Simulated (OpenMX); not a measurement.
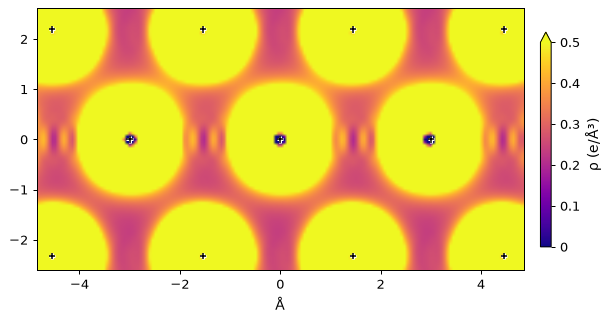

The valence pseudo-density on a plane through atoms (crosses mark nuclei in the plane).

The calculation used Kohn-Sham DFT of a periodic cell, PBE, OpenMX 2013 PBE set in OpenMX 3.8.5.

Candidates:
A. HfN, a = 4.51 Å, b = 4.51 Å, c = 4.51 Å, α = 90.00°, β = 90.00°, γ = 90.00°. Space group Fm-3m; computed pressure about 8 GPa in this cell.
B. Si2Mo, a = 3.20 Å, b = 3.20 Å, c = 7.86 Å, α = 90.00°, β = 90.00°, γ = 90.00°. Space group I4/mmm; computed pressure about 4 GPa in this cell.
C. NbRu, a = 3.00 Å, b = 3.00 Å, c = 3.38 Å, α = 90.00°, β = 90.00°, γ = 90.00°. Space group P1; changed on purpose from its base cell (atoms moved at random by about 0.05 A); not relaxed (largest force 0.6 eV/Å); computed pressure about 20 GPa in this cell.

**Which system is this?**

Candidate C: NbRu on the (101̄) plane of the conventional cell, which holds Ru and Nb. Nb–Ru (2.63 Å): ρ at the midpoint is about 0.41 e/Å³. Ru–Ru (3.00 Å): ρ at the midpoint is about 0.22 e/Å³.

Wall times: PBE single point (2 atoms), 2.1 min; PBE band structure (2 runs, 2 to 3 atoms), 86 s to 3.2 min each. They ran on one thread of Arm Neoverse V1. The times give a sense of scale, and aren't a controlled comparison. The hosts were shared with other jobs, which can slow a run.
